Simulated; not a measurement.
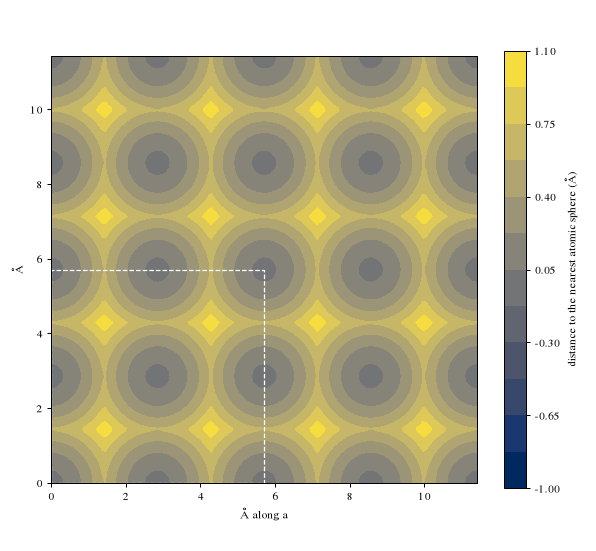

Map of the distance to the nearest atomic sphere in InP (Fm-3m, No. 225), computed on the section z = 0.250 (parallel to a and b; the dashed line is one cell). The black line marks the spheres' surfaces; positive values are empty space; unlabelled circles belong to atoms above or below the section.

Atoms are hard spheres with covalent radii (Cordero): In 1.42 Å, P 1.07 Å.

Origin of the cell: a calculation's input that goes back to an entry of the Crystallography Open Database (an earlier step may have relaxed or displaced it).

Space group Fm-3m (No. 225). a = 5.710 Å, b = 5.710 Å, c = 5.710 Å, α = 90.00°, β = 90.00°, γ = 90.00°
```csv
atom,site,symmetry,x,y,z
In,4a,m-3m,0.0000,0.0000,0.0000
P,4b,m-3m,0.5000,0.0000,0.0000
```

Where is the largest hole in this section, and how large is it?

Answer. At 0.250, 0.250, 0.250 (fractional), where the distance reaches 1.05 Å; it is enclosed by 4 In (then 4 P) in a tetrahedral arrangement. It is the largest hole of the crystal.

How much of the crystal lies outside the spheres?

Answer. About 63 % of the cell's volume, and 100 % of this section's area.

What can pass through?

Answer. The largest sphere that fits anywhere has a diameter of 2.11 Å; the largest that can travel through the crystal, about 1.2 Å.

Timing: the PBEsol single point behind this (16 atoms in its input) took 2.4 s on 4 threads of Intel Xeon Platinum 8488C (Sapphire Rapids), with a peak memory of 0.93 GiB. Command: `dft run input.yaml --threads 4 --pin off --max-ram 5120MiB --backend cpu --events-out ev --progress --plain --runs-dir out`. The host was shared, so the time is rough. The program was a development build.
